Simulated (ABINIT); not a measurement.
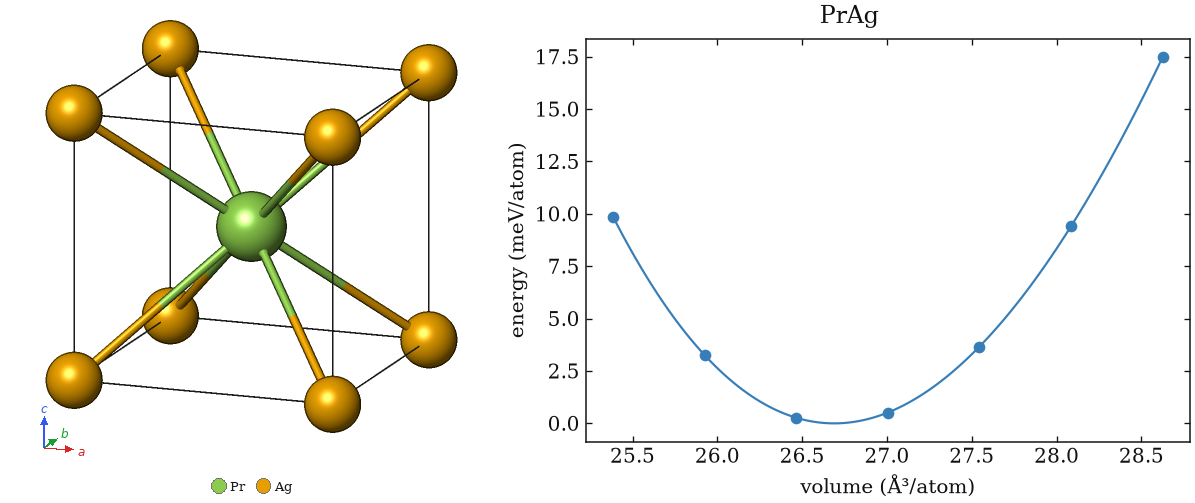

Plotted: energy against volume for PrAg, space group Pm-3m (No. 221). The conventional cell is drawn beside the plot.

The given structure:
```
CELL_PARAMETERS angstrom
3.78000 0.00000 0.00000
0.00000 3.78000 0.00000
0.00000 0.00000 3.78000
ATOMIC_POSITIONS crystal
Pr 0.50000 0.50000 0.50000
Ag 0.00000 0.00000 0.00000
```

Method: plane-wave DFT, collinear spins; energies at scaled volumes of the given cell, shape and fractions fixed, counted from the fit's minimum, third-order Birch-Murnaghan fit (ABINIT 10.8.3). Level: PBE, collinear spin.

- k mesh: 7×7×7
- occupations: Fermi–Dirac
- smearing width: 0.05 eV
- potentials: JTH PAW PBE v2.0
- wave cutoff: 544.2 eV
- program settings: ecut fine grid 1088.46 eV

From this curve and the settings, what does the calculation give for the pressure and cell moment at the same points?

The pressure falls from 2.51 GPa at volume 25.38 Å³/atom to −2.74 GPa at 28.63 Å³/atom, and changes sign near 26.68 Å³/atom. The cell moment rises from 2.59 μB at volume 25.38 Å³/atom to 2.63 μB at 28.63 Å³/atom.

```csv
volume (Å³/atom),pressure (GPa),cell moment (μB)
25.38,2.51,2.59
25.92,1.38,2.59
26.46,0.36,2.60
27.01,-0.55,2.60
27.55,-1.36,2.61
28.09,-2.09,2.62
28.63,-2.74,2.63
```

Limits of the calculation: may lie on a higher state; pressures at fixed basis lie under the slope of the energies.

Timing: the PBE equation of state behind this (2 atoms in its input) took 6.9 min (wall time) on one thread of Arm Neoverse V2. Command: `abinit run.abi > log 2>&1`. The host was shared with other jobs.
